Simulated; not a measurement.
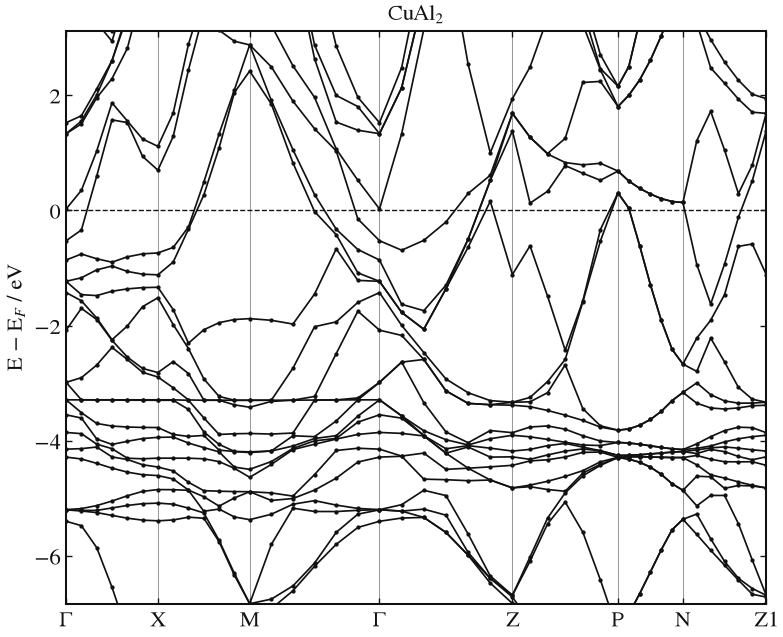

Band structure. Energies are counted from the Fermi level. The path runs straight from each named point to the next. The path has few k points, so lines between them are rough.

### Which Bravais lattice do the labels of the path belong to?

A body-centred tetragonal lattice: the path Γ–X–M–Γ–Z–P–N–Z1 runs through the special points of its Brillouin zone.

Structure: CuAl₂, space group I4/mcm, 6 atoms in the primitive cell; a = 6.067 Å, c = 4.877 Å (tetragonal axes).

Computed with an electronic-structure code: LDA, all-electron LAPW, no spin polarisation, no spin-orbit coupling, 7×7×7 k mesh, Fermi-Dirac smearing of 0.05 eV.

### Is there a gap at the Fermi level?

A metal: bands cross the Fermi level along this path.

The cell is at −6 GPa in this functional. Bands are joined in order of energy, so crossings between the computed points show as kinks or gaps. In reduced coordinates of the cell that was run, X is (0, 0, 0.5), M is (−0.5, 0.5, 0.5), Z is (0.412, 0.412, −0.412), P is (0.25, 0.25, 0.25), N is (0, 0.5, 0) and Z1 is (−0.412, 0.588, 0.412).

The LDA band structure behind this (6 atoms in its input) took 25 s on 4 threads of Arm Neoverse V1, with a peak memory of 0.65 GiB. Command: `dft run input.yaml --threads 4 --pin off --max-ram 12288MiB --backend cpu --events-out ev --progress --plain --runs-dir out`. The host was shared, and the program was a development build.
